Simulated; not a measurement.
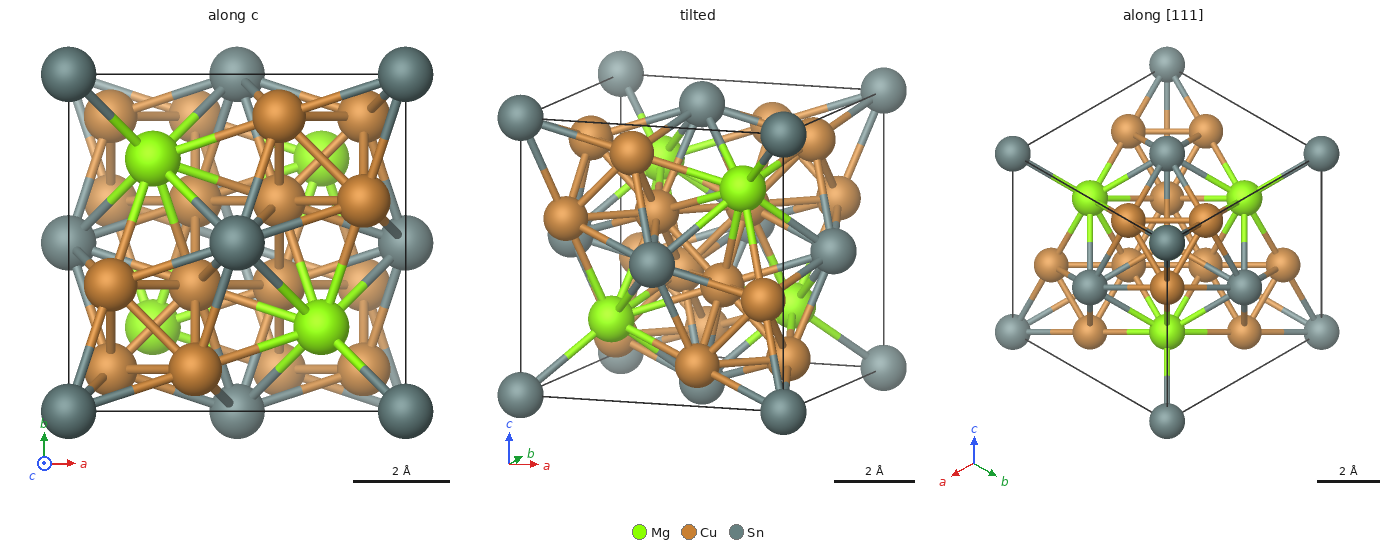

View along the c axis, slightly off an axis and along [111], drawn as a ball-and-stick model. The lines enclose the conventional unit cell; boundary atoms appear with their images. Cell: a = 7.086 Å, b = 7.086 Å, c = 7.086 Å, α = 90.00°, β = 90.00°, γ = 90.00°.

Notes on the structure:

- The stoichiometry is MgCu4Sn.
- The symmetry is that of F-43m (No. 216), on a face-centred cubic lattice.
- Cell content: 4 Mg, 16 Cu, 4 Sn, that is 4 formula units.
- Each Mg has twelve Cu and four Sn (about 2.9 Å to Cu, 3.1 Å to Sn). The coordination shell of Cu holds six Cu, three Mg and three Sn (about 2.5 Å to Cu, 2.9 Å to Mg, 2.9 Å to Sn). The Sn atoms are each bonded to twelve Cu and four Mg (about 2.9 Å to Cu, 3.1 Å to Mg).
- The bonds build a three-dimensional framework.

It goes back to a structure as deposited in the Crystallography Open Database. The structure drawn was relaxed with the program, DFT PBE, scalar-relativistic, plane waves, PAW.

Timing: the PBE cell relaxation behind this (6 atoms in its input) took 26 s on 2 threads of Intel Xeon 6975P-C (Granite Rapids), with a peak memory of 0.57 GiB. The host was shared, so the time is rough. The program was a development build.
